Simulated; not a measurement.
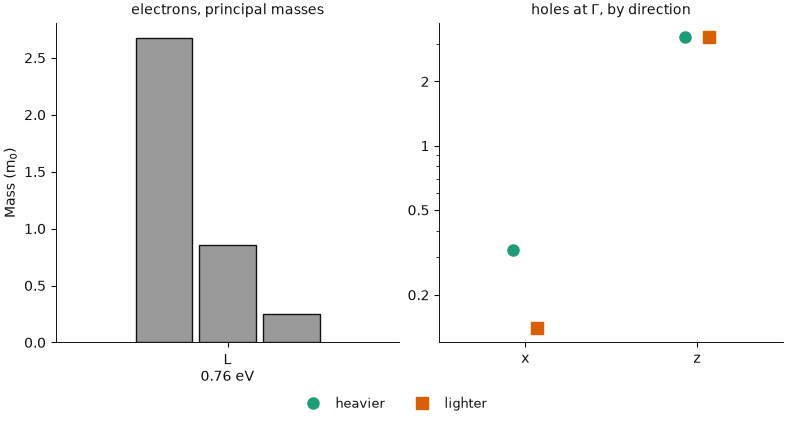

Effective masses at the band extrema of CdI2-type ZrSe₂, space group P-3m1 (No. 164), 3 atoms in the cell, in a cell relaxed beforehand (a = 3.810 Å, c = 6.417 Å (hexagonal axes)), in units of the free-electron mass, from finite differences of the levels. Left, the three principal masses of each conduction valley, with its energy above the valence top; right, the masses of the bands that meet at the valence top.

Method: r2SCAN, built-in PAW set, no spin polarisation, no spin-orbit coupling, 8×8×4 k mesh, 500 eV cutoff.

What are the masses of the lowest valley?

Answer. It lies at L, 0.76 eV above the valence top, with principal masses 2.68, 0.852 and 0.249. Its 3 equivalent valleys give a density-of-states mass N^(2/3) (m1 m2 m3)^(1/3) = 1.72.

How do the hole masses depend on direction?

Answer. Along x (in the plane) 0.325 and 0.14; along z (along c) 3.23 and 3.23.

Not shown: a further valence band at Γ, 0.121 eV under the top.

Spin-orbit coupling is left out, which matters for Se. The PAW data sets were made with another functional. LDA, GGA and most meta-GGA functionals understate gaps. Without spin-orbit coupling the bands that meet at the top aren't the heavy and light holes of experiment. An understated gap makes light masses too light.

Run time: the run behind this (3 atoms in its input) took 8.6 s of wall time on 2 threads of Arm Neoverse V1, with a peak memory of 0.52 GiB. Command: `dft run input.yaml --threads 2 --pin off --max-ram 6144MiB --backend cpu --events-out ev --progress --plain --runs-dir out`. The host was shared, and the program was a development build.
